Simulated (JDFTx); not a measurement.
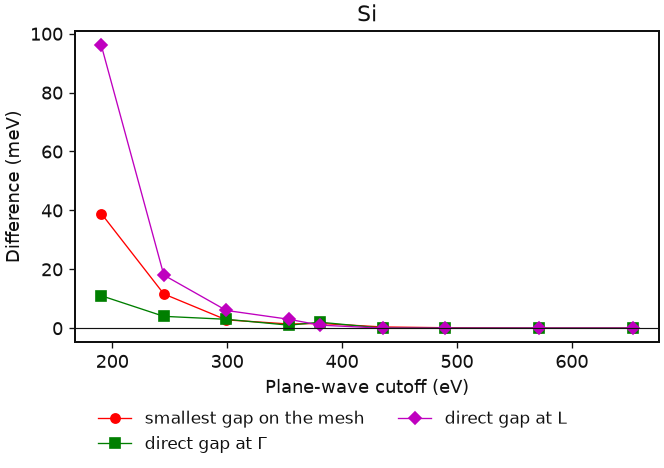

Gaps of diamond-type Si, space group Fd-3m (No. 227), 2 atoms in the primitive cell (cubic a = 5.444 Å) as the plane-wave cutoff is raised, all else fixed but the density cutoff, which follows it. The plot shows differences from the last run. Method: PBEsol, PseudoDojo-SR-PBEsol-0.4.1-standard with smoothed tails, no spin polarisation, no spin-orbit coupling, 8×8×8 k mesh, Fermi-Dirac smearing of 0.05 eV (JDFTx).

Q: How well are these gaps converged with the plane-wave cutoff?

A: The smallest gap on the mesh starts +39 meV from the last run and stays within 10 meV of it from 299.3 eV on. The direct gap at Γ starts +11 meV from the last run and stays within 10 meV of it from 244.9 eV on. The direct gap at L starts +96 meV from the last run and stays within 10 meV of it from 299.3 eV on.

```
plane-wave cutoff  smallest gap on the mesh (eV)  direct gap at Γ (eV)  direct gap at L (eV)
         190.5 eV                          0.557                 2.521                 2.726
         244.9 eV                          0.529                 2.514                 2.648
         299.3 eV                          0.521                 2.513                 2.636
         353.7 eV                          0.519                 2.511                 2.633
           381 eV                          0.519                 2.512                 2.631
         435.4 eV                          0.518                 2.510                 2.630
         489.8 eV                          0.518                 2.510                 2.630
         571.4 eV                          0.518                 2.510                 2.630
         653.1 eV                          0.518                 2.510                 2.630
```

The empty levels aren't tightly converged. LDA, GGA and most meta-GGA functionals understate gaps.

Run times: 9 timed runs behind this needed 2.8 to 24 s of wall time each (median 11 s), on one thread of Arm Neoverse V2. Launch command: `jdftx -c 1 -i Si.in -o Si.out`. The hosts were shared, so the times are rough.
